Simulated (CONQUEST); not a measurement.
# Run report: GaP, single-point calculation at one volume of an equation of state

The run: single-point calculation at one volume of an equation of state of GaP (8 atoms in the cell). Method and program: Kohn-Sham DFT of a periodic cell, PBEsol, PseudoDojo NC PBEsol, no spin polarisation (CONQUEST 1.3).

The structure derives from a Materials Project entry. It belongs to a series of runs on one base structure; here: volume scaled by 1.02.

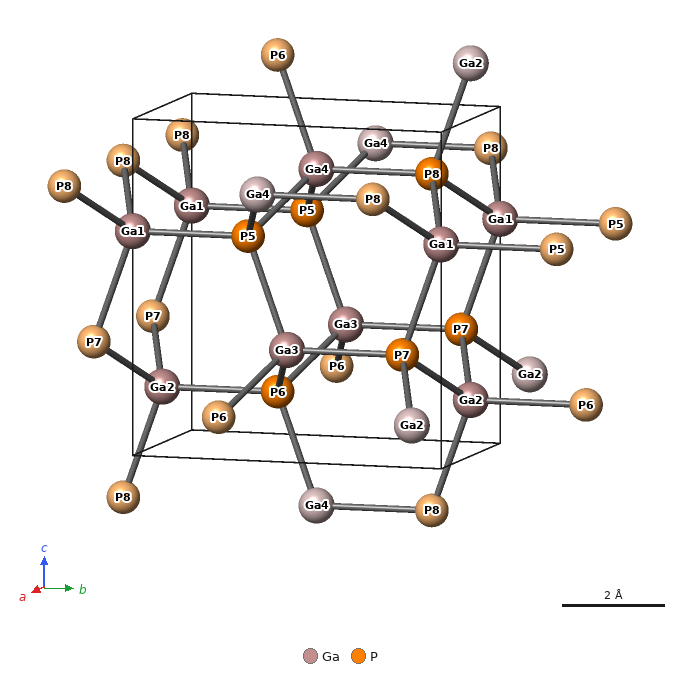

**Figure 1.** The input geometry (ball-and-stick view of the cell of the calculation, seen slightly off an axis; neighbours outside the cell are drawn fainter; atoms are numbered from 1 in the order of the input). An atom can appear more than once, as a periodic image. Near neighbours in the periodic cell (some may lie outside the picture): Ga has 4 P at 2.37 to 2.38 Å; P has 4 Ga at 2.37 to 2.38 Å.

## The input
```
IO.Title GaP
IO.Coordinates coords.dat
IO.FractionalAtomicCoords T
IO.Iprint 2
IO.Iprint_init 1
General.NumberOfSpecies 2
General.PseudopotentialType hamann
AtomMove.TypeOfRun static
AtomMove.FullStress T
Grid.PointsAlongX 36
Grid.PointsAlongY 60
Grid.PointsAlongZ 64
DM.SolutionMethod diagon
Diag.MPMesh T
Diag.GammaCentred T
Diag.MPMeshX 7
Diag.MPMeshY 4
Diag.MPMeshZ 4
Diag.kT 0.00183747
minE.SCTolerance 1e-6
SC.MaxIters 100
IO.AtomChargeOutput T
%block ChemicalSpeciesLabel
1 69.720 Ga
2 30.970 P
%endblock
```

Launch command:
```bash
OMP_NUM_THREADS=1 Conquest
```

## Log
```
Simulation cell dimensions:     7.3079 a0 x    12.0468 a0 x    12.6576 a0

      Atomic coordinates (a0)
         Atom         X         Y         Z  Species
            1    0.0000    0.0007    8.4384        1
            2    3.6539    0.0007    2.1096        1
            3    0.0000    6.0240    4.2192        1
            4    3.6539    6.0240   10.5480        1
            5    0.0000    4.5048    8.4384        2
            6    3.6539    4.5048    2.1096        2
            7    0.0000   10.5282    4.2192        2
            8    3.6539   10.5282   10.5480        2

         Monkhorst-Pack mesh:   7 x   4 x   4 gamma-centred
        This calculation includes non-local pseudopotentials,
         with a maximum core radius of      7.96143864

    Job title: GaP
    Job to be run: static calculation

    Ground state search:
      Support functions represented with PAO basis
      1:1 PAO to SF mapping
      Non-spin-polarised electrons
      Solving for the K matrix using diagonalisation
      Using Fermi-Dirac smearing

    Integration grid size:     36 x   60 x   64

    Integration grid spacing:  0.203 a0 x 0.201 a0 x 0.198 a0

    Number of species:  2
    --------------------------------------------------------
    |   #  mass (au)  Charge (e)  SF Rad (a0)  NSF  Label  |
    --------------------------------------------------------
    |   1     69.720      13.000        8.323   18  Ga     |
    |   2     30.970       5.000        7.105   13  P      |
    --------------------------------------------------------
          SCF tolerance:                 0.00000100
          SCF iterations:               100

    LibXC version:  6. 2. 2
    Using the GGA functional Perdew, Burke & Ernzerhof SOL
    Using the GGA functional Perdew, Burke & Ernzerhof SOL

           radial cut-off to be used is taken to be max PAO cut-off radius for this species:    7.961439

           greatest ang. mom. for making density from PAOs:  2

           radial cut-off to be used is taken to be max PAO cut-off radius for this species:    6.725484

           greatest ang. mom. for making density from PAOs:  2
    Minimum blocs/proc is     2160. Maximum blocs/proc is     2160
    set_atom_dens: In set_atomic_density, electrons :      72.000000000000
 matrix_size & matrix_size_padH =          124         124

    Screened ion int: energy:    -264.994370180723 Ha

    new_SC_potl: Starting.  Tolerance:  0.10000E-05

    PulayMixSC: Starting Pulay mixing, A_up =  0.500 A_dn =  0.500
    PulayMixSC: Spin non-polarised calculation.
          Harris-Foulkes Energy            :      -333.189396188213209 Ha
          (TS=0 as O(N) or entropic contribution is negligible)
          DFT Total Energy                 :      -333.092632238778776 Ha
          Total number of electrons        :        71.999999999999318
    PulayMixSC: Pulay iteration     1 residual:              0.21093E-02
          Harris-Foulkes Energy            :      -333.142132509091994 Ha
          (TS=0 as O(N) or entropic contribution is negligible)
          DFT Total Energy                 :      -333.139351615607836 Ha
          Total number of electrons        :        72.000046258717205
    PulayMixSC: Pulay iteration     2 residual:              0.75237E-03
          Harris-Foulkes Energy            :      -333.140257885348092 Ha
          (TS=0 as O(N) or entropic contribution is negligible)
          DFT Total Energy                 :      -333.139953898304896 Ha
          Total number of electrons        :        72.000069819707605
    PulayMixSC: Pulay iteration     3 residual:              0.29793E-03
          Harris-Foulkes Energy            :      -333.140001994817226 Ha
          (TS=0 as O(N) or entropic contribution is negligible)
          DFT Total Energy                 :      -333.139998034185055 Ha
          Total number of electrons        :        72.000086424494640
    PulayMixSC: Pulay iteration     4 residual:              0.38260E-04
          Harris-Foulkes Energy            :      -333.139999246398133 Ha
          (TS=0 as O(N) or entropic contribution is negligible)
          DFT Total Energy                 :      -333.139999134251866 Ha
          Total number of electrons        :        72.000088011917200
    PulayMixSC: Pulay iteration     5 residual:              0.41949E-05
          Harris-Foulkes Energy            :      -333.139999165421898 Ha
          (TS=0 as O(N) or entropic contribution is negligible)
          DFT Total Energy                 :      -333.139999162283175 Ha
          Total number of electrons        :        72.000088153832408
    PulayMixSC: Pulay iteration     6 residual:              0.51107E-06
    PulayMixSC: Reached SCF tolerance of  0.51107E-06 after      6 iterations
      | Number of electrons      =        72.000088
      |* band energy as 2Tr[K.H] =       -41.684197170445728 Ha
      |  screened ion-ion energy =      -264.994370180723081 Ha
      |  Ha correction           =         1.933232041722450 Ha
      |  XC correction           =       -28.394676071710048 Ha
      |* Harris-Foulkes energy   =      -333.139999165421898 Ha
      |* DFT total energy        =      -333.139999162283175 Ha
      |  estimated accuracy      =        -0.000000003138723 Ha

    force: Forces on atoms (Ha/a0)
    force:  Atom   X              Y              Z
    force:     1   0.0000000000   0.0002049506  -0.0000722293
    force:     2  -0.0000000000   0.0002049506  -0.0000722293
    force:     3   0.0000000000   0.0002049506   0.0000722303
    force:     4  -0.0000000000   0.0002049506   0.0000722303
    force:     5  -0.0000000000  -0.0000573347   0.0000623349
    force:     6   0.0000000000  -0.0000573347   0.0000623349
    force:     7  -0.0000000000  -0.0000573347  -0.0000623349
    force:     8  -0.0000000000  -0.0000573347  -0.0000623349

    force: Maximum force :        0.00020495(Ha/a0) on atom         4 in y direction
    force: Force Residual:        0.00016492 Ha/a0
    force: Total stress:          1.17412368     0.00000000     0.00000000 GPa
                             0.00000000     1.20958136     0.00000000
                             0.00000000    -0.00000000     1.27262596
    force: Average pressure:     -1.21877700 GPa

    force: Finished force
    get_E_and_F: Change in energy during last step of electronic optimisation:  0.80976E-07

    BIBLIOGRAPHY: Please consider citing the following references in the conquest.bib file

    CONQUEST:         Bowler2002pt, Miyazaki2004, Nakata2020
    Basis:            Bowler2019
    DM:               Bowler:2006xr
    Pseudopotentials: Hamann2013, Bowler2019
    XC references from LibXC:
```

## File coords.dat
```
    7.3078760644     0.0000000000     0.0000000000
    0.0000000000    12.0467657578     0.0000000000
    0.0000000000     0.0000000000    12.6576126386
8
  0.0000000000   0.0000544900   0.6666666670 1 T T T
  0.5000000000   0.0000544900   0.1666666670 1 T T T
  0.0000000000   0.5000544900   0.3333333330 1 T T T
  0.5000000000   0.5000544900   0.8333333330 1 T T T
  0.0000000000   0.3739455100   0.6666666670 2 T T T
  0.5000000000   0.3739455100   0.1666666670 2 T T T
  0.0000000000   0.8739455100   0.3333333330 2 T T T
  0.5000000000   0.8739455100   0.8333333330 2 T T T
```

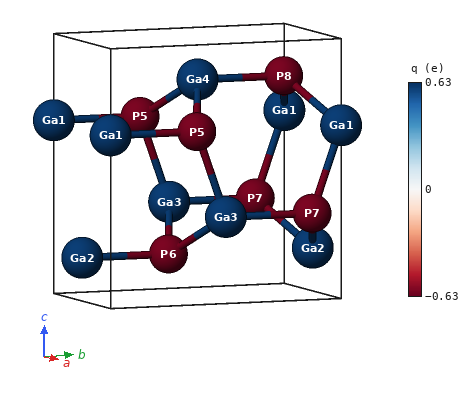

**Figure 2.** Mulliken charges, as the colour of each atom (ball-and-stick view of the cell of the calculation, seen slightly off an axis; atoms are numbered from 1 in the order of the input). By element: Ga +0.60 and P −0.60 e.

## Results in brief

- outcome: converged
- space group (tolerance 0.01 Å): P6₃mc (186)
- electrons treated: 72
- free energy: −9065.2012 eV
- gap on the k-point mesh: 1.22 eV
- pressure: −1.22 GPa
- largest force (length of the vector): 0.011 eV/Å
- hardware: 1 thread of Intel Xeon @ 2.50GHz (Skylake/Cascade Lake), 189 GiB of memory available, shared host
- wall time: 3.4 min
- peak memory: 1.2 GiB
